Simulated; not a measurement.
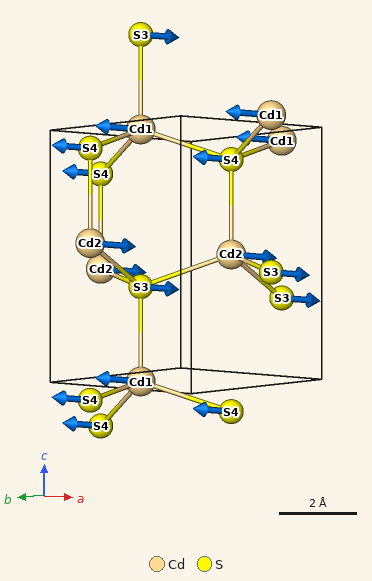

The lowest optical mode of solid CdS, space group P6₃mc (No. 186), at the zone centre. The blue arrows give the relative displacements of the atoms. A ball-and-stick model of the cell of the calculation, seen from a free direction.

The calculation used DFT PBEsol, scalar-relativistic, plane waves, PAW. (plane-wave cutoff 420 eV; k-point mesh 6 × 6 × 4; occupations fixed; no spin polarisation)

Frequencies are those without the non-analytic (LO–TO) term.

### Is the structure stable against all modes at this point?

Yes: this softest mode has a real frequency, and so have all others here. That speaks for this wave vector alone: the rest of the zone isn't judged here. This is the E₂ mode (doubly degenerate; one member of the set is drawn) at 42 cm⁻¹, the lowest optical level, Raman-active by symmetry. All motion is along a; atoms of one kind move against one another, with no net shift of any sublattice; it mainly bends the Cd–S bonds; the kinetic energy is shared as Cd 83 %, S 17 %.

The PBEsol phonon run behind this took 29 min of wall time on one thread of Arm Neoverse V1, with a peak memory of 1.9 GiB. Launch command: `dft run input.yaml --threads 1 --pin off --max-ram 4096MiB --backend cpu --events-out ev --progress --plain --runs-dir out`. The host was shared with other jobs. The program was a development build.
